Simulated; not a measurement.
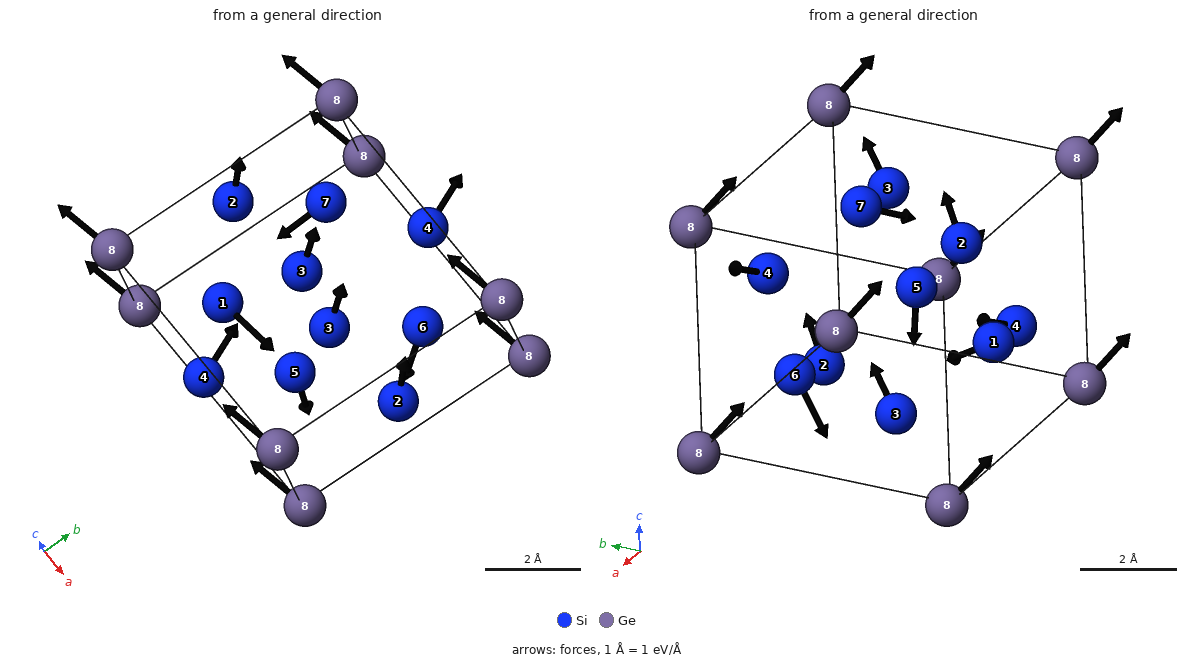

The image is a spheres-only drawing of a crystal, viewed from two general directions. Lines trace the edges of the simulation cell. The arrows are the computed forces on the atoms.

System: Si7Ge. All computed values are from the program, DFT r2SCAN, scalar-relativistic, plane waves, PAW. Settings: plane-wave cutoff 500 eV, k-grid 6×6×6, Gaussian smearing of 0.05 eV, no spin polarisation.

**Would an optimiser stop at this geometry?**

No. The atoms still feel forces of up to about 1.3 eV/Å, far above a usual threshold of 0.01 to 0.03 eV/Å.

**How do the mean forces compare between the elements?**

Mean magnitudes: about Si 0.98 eV/Å, Ge 1.1 eV/Å.

The structure was taken from a structure listed in the Materials Project. The cell was then strained or its atoms displaced on purpose. It was run through an electronic-structure code as a DFT input.

Cost: the r2SCAN single point behind this (8 atoms in its input) took 25 s of wall time on 2 threads of Intel Xeon 6975P-C (Granite Rapids), with a peak memory of 1.1 GiB. The host was shared, so the time is rough. The program was a development build.
